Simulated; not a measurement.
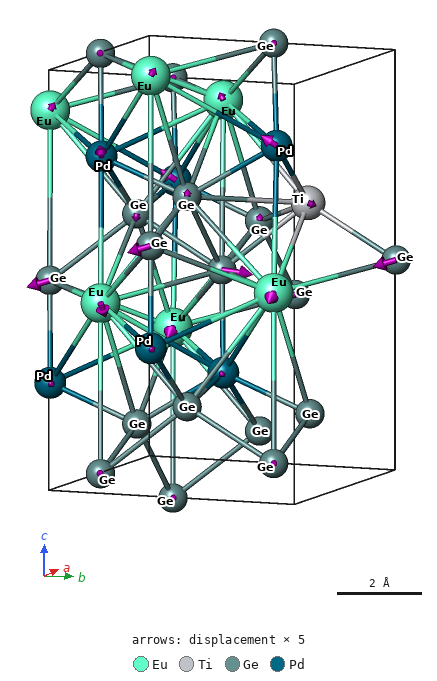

This is a relaxation of a defect cell of composition Eu4TiGe11Pd4. The starting structure is drawn; purple arrows show the displacements, magnified 5 times.

A ball-and-stick model of the cell of the calculation (origin shifted), seen from a free direction.

Atoms near the defect were shaken at random by about 0.03 Å in each direction, so part of the fall in energy undoes that.

These are results of an electronic-structure code, DFT PBE, scalar-relativistic, plane waves, PAW, not measurements. Set-up: plane-wave cutoff 420 eV; k-point mesh 3 × 3 × 2; occupations gaussian; smearing width 0.05 eV; mesh shifted by (0, 0, 0.5); collinear spin; atoms relaxed in a fixed cell; force threshold 0.03 eV/Å; at most 40 steps.

**What happened in the run?**

Over 3 geometry steps the energy falls by 0.168 eV per cell of the calculation. Largest force component: 0.59 eV/Å at the start, 0.018 eV/Å at the end. A Ge atom moves most: 0.16 Å roughly along [2 3 0]. By element the largest moves are Ge 0.16 Å, Pd 0.10 Å, Eu 0.10 Å, Ti 0.04 Å. The cell doesn't change. Near-neighbour distances that change, for instance: Ge–Ge 2.677 → 2.799 Å, Eu–Pd 3.548 → 3.670 Å, Ge–Ti 2.725 → 2.606 Å, Eu–Ti 3.326 → 3.424 Å.

Limits of the set-up: the periodic images lie only 6.4 Å apart, so the values are limited by the cell's size; 4f states are treated without a Hubbard U.

Timing: the PBE relaxation behind this (20 atoms in its input) took 6.2 min (wall time) on 8 threads of Arm Neoverse V2, with a peak memory of 3.5 GiB. Launch command: `dft run input.yaml --threads 8 --pin off --max-ram 14336MiB --backend cpu --events-out ev --progress --plain --runs-dir out`. The host was shared with other jobs. The program was a development build.
